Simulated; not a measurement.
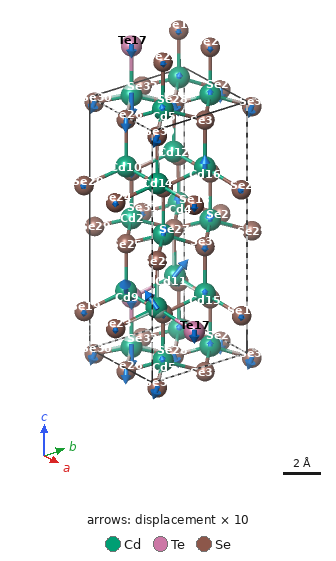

A relaxation of a defect cell of composition Cd16TeSe15. The starting structure is drawn faded, the final one solid; blue arrows show the displacements, magnified 10 times.

Style: ball-and-stick. Shown: the cell of the calculation, slightly off an axis.

Computed with DFT, PBE, plane-wave PAW, default files, scalar-relativistic. Settings: plane-wave cutoff 420 eV; k-point mesh 3 × 3 × 2; occupations fermi dirac; smearing width 0.01 eV; no spin polarisation; atoms relaxed in a fixed cell; force threshold 0.03 eV/Å; at most 40 steps.

Question: Atoms of which element are displaced furthest, and by how much?

Answer: Cadmium: up to 0.15 Å, against 0.08 Å for selenium.

Question: What did the optimiser do to the structure, and how much energy did it gain?

Answer: A Cd atom moves most: 0.15 Å along −c. Largest moves by element: Cd 0.15 Å, Se 0.08 Å, Te 0.08 Å. The cell stays as it was. Among the contacts that change: Cd–Te 2.611 → 2.751 Å, Cd–Se 2.703 → 2.622 Å, Cd–Te 2.703 → 2.771 Å, Cd–Se 2.611 → 2.629 Å. Among the angles between lasting bonds that change: Cd–Se–Cd 110.9° → 104.9°, Te–Cd–Se 110.9° → 106.5°, Se–Cd–Se 108.0° → 111.7°. The energy falls by 0.403 eV per cell of the calculation in 3 geometry steps. The largest force component goes from 1 to 0.013 eV/Å.

A run of the calculation behind this (32 atoms in its input) needed 5.5 min (wall time) on 4 threads of Arm Neoverse V1, with a peak memory of 5.6 GiB. Launch command: `dft run input.yaml --threads 4 --pin off --max-ram 8192MiB --backend cpu --events-out ev --progress --plain --runs-dir out`. The host was shared, so the time is rough. The program was a development build.
